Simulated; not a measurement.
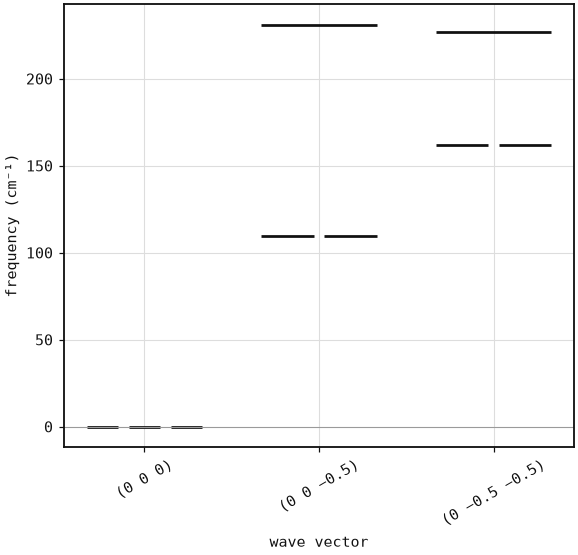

The plot gives the computed phonon frequencies at several wave vectors (in fractions of the reciprocal vectors of the given cell) for Cu, space group Fm-3m (No. 225). Imaginary frequencies are drawn as negative.

Starting cell:
```xyz
1
Lattice="0.0000 1.8272 1.8272 1.8272 0.0000 1.8272 1.8272 1.8272 0.0000" Properties=species:S:1:pos:R:3 pbc="T T T"
Cu    0.0000    0.0000    0.0000
```

Calculation: harmonic phonon frequencies at the irreducible points of a q mesh with atoms at rest in the given cell, q in fractions of the reciprocal cell vectors, no long-range term at q = 0, imaginary frequencies are negative, the first points where there are many; plane waves with PAW datasets. Level: PBE, no spin polarisation.

wave cutoff 420 eV; k mesh 20×20×20; occupations Fermi–Dirac; smearing width 0.15 eV; volume relative to the relaxed cell 1.02; phonon method linear response; q mesh 2×2×2.

Q: Is the structure dynamically stable by these modes?

A: No frequency is imaginary, so the structure is stable to these displacements at the wave vectors computed.

Q: What is the highest frequency?

A: The highest mode among the wave vectors computed lies at 231.1 cm⁻¹, at (0 0 −0.5).

Limits of the calculation: metal sensitive to the k mesh.

The computed values:

```csv
at,frequency (cm⁻¹)
(0 0 0),0.0
(0 0 0),0.0
(0 0 0),0.0
(0 0 -0.5),109.5
(0 0 -0.5),109.5
(0 0 -0.5),231.1
(0 -0.5 -0.5),161.6
(0 -0.5 -0.5),161.6
(0 -0.5 -0.5),226.9
```

Timing: the PBE phonon run behind this took 64 s (wall time) on one thread of AMD EPYC 7R13 (Zen 3), with a peak memory of 1.2 GiB. The command was `dft run input.yaml --threads 1 --pin off --max-ram 3072MiB --backend cpu --events-out ev --progress --plain --runs-dir out`. The host was shared, and the program was a development build.
